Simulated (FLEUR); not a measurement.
## CsAu: 5 runs along one coordinate

System: CsAu (Pm-3m, 2 atoms in the cell).
Method: Kohn-Sham DFT of a periodic cell, LDA, all-electron, no spin polarisation (FLEUR MaX-R8.1 (later development tree)).

The 5 runs differ only in the geometry, by an even scaling of the cell at fixed fractional positions. The structure derives from an entry of the Crystallography Open Database.

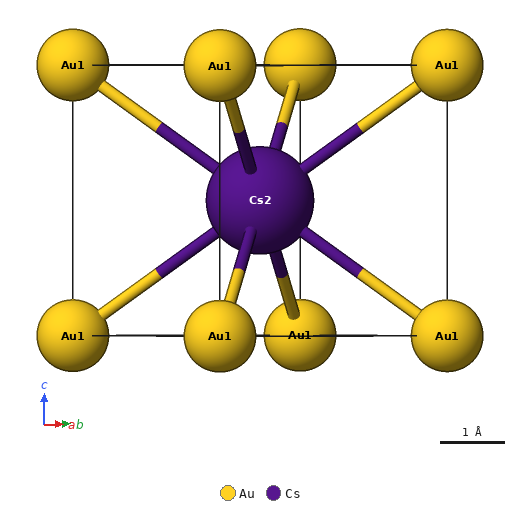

Figure 1. The structure of run 3 (ball-and-stick view of the cell of the calculation, seen at an oblique angle; atoms are numbered from 1 in the order of the input). An atom can appear more than once, as a periodic image.

## Input of run 3
```
<?xml version="1.0" encoding="UTF-8" standalone="no"?>
<fleurInput fleurInputVersion="0.39">
   <comment>
      CsAu                                                                                                
   </comment>
   <calculationSetup>
      <cutoffs Kmax="4.1" Gmax="12.7" GmaxXC="12.7" numbands="0"/>
      <scfLoop itmax="60" minDistance="0.00001" maxIterBroyd="15" imix="Anderson" alpha="0.05" precondParam="0.0" spinf="2.0" sdNocoIR="T"/>
      <coreElectrons ctail="T" frcor="F" kcrel="0" coretail_lmax="0"/>
      <xcFunctional name="vwn" relativisticCorrections="F"/>
      <magnetism jspins="1"/>
      <soc l_soc="F" theta="0.0" phi="0.0" spav="F"/>
      <expertModes spex="0" secvar="F"/>
      <geometryOptimization l_f="F" forcealpha="1.0" forcemix="BFGS" epsdisp="0.00001" epsforce="0.00001"/>
      <ldaU l_linMix="F" mixParam="0.05" spinf="1.0"/>
   </calculationSetup>
   <cell>
      <bzIntegration valenceElectrons="38.0" mode="hist" fermiSmearingEnergy="0.00183747">
         <kPointListSelection listName="default-1"/>
         <!-- k-points included here -->
         <xi:include xmlns:xi="http://www.w3.org/2001/XInclude" href="kpts.xml"> </xi:include>
      </bzIntegration>
      <!-- symmetry operations included here -->
      <xi:include xmlns:xi="http://www.w3.org/2001/XInclude" href="sym.xml"> </xi:include>
      <bulkLattice scale="1.0000000000">
         <bravaisMatrix>
            <row-1>    8.0464538385467996     0.0000000000000000     0.0000000000000000</row-1>
            <row-2>    0.0000000000000000     8.0464538385467996     0.0000000000000000</row-2>
            <row-3>    0.0000000000000000     0.0000000000000000     8.0464538385467996</row-3>
         </bravaisMatrix>
      </bulkLattice>
   </cell>
   <atomSpecies>
      <species name="Gold (Au)" element="Au" atomicNumber="79">
         <mtSphere radius="2.66" gridPoints="879" logIncrement="0.015"/>
         <atomicCutoffs lmax="10" lnonsphr="10"/>
         <electronConfig flipSpins="F">
            <coreConfig>(1s1/2) (2s1/2) (2p1/2) (2p3/2) (3s1/2) (3p1/2) (3p3/2) (4s1/2) (3d3/2) (3d5/2) (4p1/2) (4p3/2) (4d3/2) (4d5/2) (4f5/2) (4f7/2)</coreConfig>
            <valenceConfig>(5s1/2) (5p1/2) (5p3/2) (6s1/2) (5d3/2) (5d5/2)</valenceConfig>
            <stateOccupation state="(6s1/2)" spinUp="0.500000" spinDown="0.500000"/>
         </electronConfig>
         <energyParameters s="6" p="6" d="5" f="5"/>
         <lo type="SCLO" l="0" n="5" eDeriv="0"/>
         <lo type="SCLO" l="1" n="5" eDeriv="0"/>
         <lo type="SCLO" l="1" n="5" eDeriv="1"/>
         <lo type="SCLO" l="2" n="5" eDeriv="2"/>
         <lo type="SCLO" l="3" n="5" eDeriv="2"/>
      </species>
      <species name="Cesium (Cs)" element="Cs" atomicNumber="55">
         <mtSphere radius="2.66" gridPoints="879" logIncrement="0.015"/>
         <atomicCutoffs lmax="10" lnonsphr="10"/>
         <electronConfig flipSpins="F">
            <coreConfig>(1s1/2) (2s1/2) (2p1/2) (2p3/2) (3s1/2) (3p1/2) (3p3/2) (4s1/2) (3d3/2) (3d5/2) (4p1/2) (4p3/2)</coreConfig>
            <valenceConfig>(5s1/2) (4d3/2) (4d5/2) (5p1/2) (5p3/2) (6s1/2)</valenceConfig>
            <stateOccupation state="(6s1/2)" spinUp="0.500000" spinDown="0.500000"/>
         </electronConfig>
         <energyParameters s="6" p="5" d="4" f="4"/>
         <lo type="SCLO" l="0" n="5" eDeriv="0"/>
         <lo type="HELO" l="1" n="6" eDeriv="0"/>
         <lo type="HELO" l="1" n="6" eDeriv="1"/>
         <lo type="HELO" l="2" n="5" eDeriv="0"/>
         <lo type="HELO" l="2" n="5" eDeriv="1"/>
         <lo type="SCLO" l="3" n="4" eDeriv="2"/>
      </species>
   </atomSpecies>
   <atomGroups>
      <atomGroup species="Gold (Au)">
         <relPos label="                   1">.0000000000 .0000000000 .0000000000</relPos>
         <force calculate="T" relaxXYZ="TTT"/>
      </atomGroup>
      <atomGroup species="Cesium (Cs)">
         <relPos label="                   2">1.000/2.000 1.000/2.000 1.000/2.000</relPos>
         <force calculate="T" relaxXYZ="TTT"/>
      </atomGroup>
   </atomGroups>
   <output dos="F" band="F" slice="F">
      <checks vchk="F" cdinf="F"/>
      <bandDOS minEnergy="-.5*Htr" maxEnergy="0.5*Htr" sigma="0.015" storeEVData="T"/>
      <vacuumDOS vacdos="F" integ="F" star="F" nstars="0" locx1="0.0" locy1="0.0" locx2="0.0" locy2="0.0" nstm="0" tworkf="0.0"/>
      <unfoldingBand unfoldBand="F" supercellX="1" supercellY="1" supercellZ="1"/>
      <plotting iplot="0" polar="F">
         <plot TwoD="T" vec1="  1.0  0.0  0.0" vec2="  0.0  1.0  0.0" vec3="  0.0  0.0  1.0" zero="  0.0  0.0  0.0" file="plot"/>
      </plotting>
      <chargeDensitySlicing numkpt="0" minEigenval="0.0" maxEigenval="0.0" nnne="0" pallst="F"/>
      <specialOutput eonly="F"/>
      <moessbauerParams electricFieldGradient="T" isomerShift="T" coreHyperfine="T" valenceHyperfine="T"/>
      <magneticCircularDichroism mcd="F" energyLo="-10.0" energyUp="0.0"/>
   </output>
  <!-- We include the file relax.xml here to enable relaxations (see documentation) -->
  <xi:include xmlns:xi="http://www.w3.org/2001/XInclude" href="relax.xml"> <xi:fallback/> </xi:include>
</fleurInput>
```

Command:
```bash
inpgen -f crystal.txt -profile fastHighL; fleur_MPI
```

Run 4 has the same physical settings and fractional positions; its lattice vectors (Å) are:
```
   4.314033    0.000000    0.000000
   0.000000    4.314033    0.000000
   0.000000    0.000000    4.314033
```

## Results, with one run withheld

| run | volume per atom (Å³) | free energy per atom, from the lowest run given (meV) | gap on the mesh (eV) |
| --- | --- | --- | --- |
| 1 | 36.284 | 0.00 | 0.81 |
| 2 | 37.056 | 7.93 | 0.84 |
| 3 | 38.600 | 26.96 | 0.90 |
| 4 | 40.144 | ? | ? |
| 5 | 40.916 | 61.37 | 0.97 |

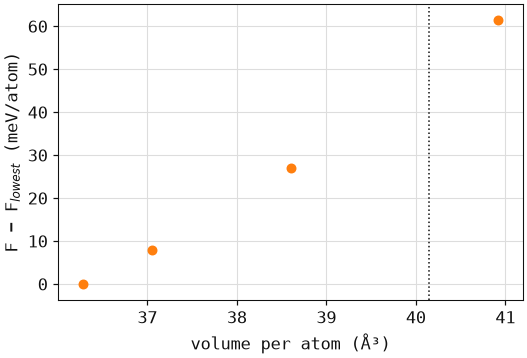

Figure 2. Free energy per atom of the runs given; the dotted line marks run 4.

What should run 4 give?

A quadratic polynomial in V^(−2/3) (the Birch–Murnaghan form), fitted to the 4 runs given, misses them by at most 0.03 meV per atom. With x = V^(−2/3) − 0.08825 Å⁻², it reads F = 20.958 − 8295.2 x + 4.2872e+05 x² (meV per atom). At run 4 it gives 49.22 meV per atom, and the run itself gives 49.28. The fit has no minimum inside this range. The gap on the mesh goes, without turning, from 0.81 eV in run 1 to 0.97 eV in run 5; run 4 has 0.95 eV. These are gaps of this functional on this mesh, which can miss the band edges; they aren't the measured gap.

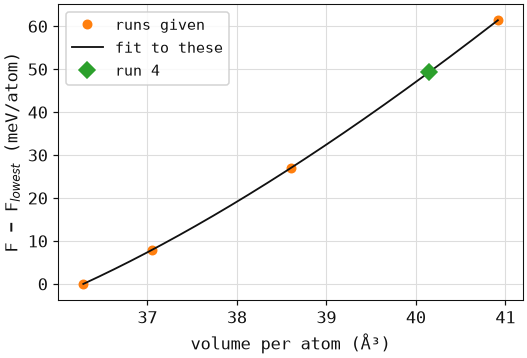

Figure 3. The fit and the withheld run.

## Output (run 4)
```
Welcome to FLEUR        (www.flapw.de)
      MaX-Release 8.1          (www.max-centre.eu)

 ========== k-point set info ==========
 Selected k-point list: default-1
 k-point list type: mesh
 6 x 6 x 6
 Number of k points: 20

 ------------Calculation Setup---------------------------
 Number of MPI-tasks      :            1
 Number of PE/node        :            1
 Number of OMP-threads    :            1
 Most efficient MPI parallelization for:
           1           2           4           5          10          20
 Additional eigenvalue parallelization possible
 Number of basis functions:          732
 Approximate size of matrices (H+S) per k-point:         0.008 GB
 --------------------------------------------------------

 Iteration:     1   Distance:       5.87881140 me/bohr^3

 Iteration:     2   Distance:       5.45252499 me/bohr^3

 Iteration:     3   Distance:       2.13604941 me/bohr^3

 Iteration:     4   Distance:       0.50626656 me/bohr^3

 Iteration:     5   Distance:       0.38639649 me/bohr^3

 Iteration:     6   Distance:       0.22055577 me/bohr^3

 Iteration:     7   Distance:       0.06416256 me/bohr^3

 Iteration:     8   Distance:       0.02365626 me/bohr^3

 Iteration:     9   Distance:       0.00851206 me/bohr^3

 Iteration:    10   Distance:       0.00513833 me/bohr^3

 Iteration:    11   Distance:       0.00400964 me/bohr^3

 Iteration:    12   Distance:       0.00019405 me/bohr^3

 Iteration:    13   Distance:       0.00025403 me/bohr^3

 Iteration:    14   Distance:       0.00001555 me/bohr^3

 Iteration:    15   Distance:       0.00000077 me/bohr^3

 ********************************************************************
 Run finished successfully
 Stop message:
   all done
 ********************************************************************
```

Notes: Spin–orbit coupling is left out, which matters for Au.

Time and hardware: 5 timed runs behind this (LDA equation of state; inputs of 2 atoms) needed 1.7 to 2.1 min of wall time each (median 2 min), on one thread of Intel Xeon at 2.5 GHz (Skylake/Cascade Lake). The hosts were shared with other jobs, which can slow a run.
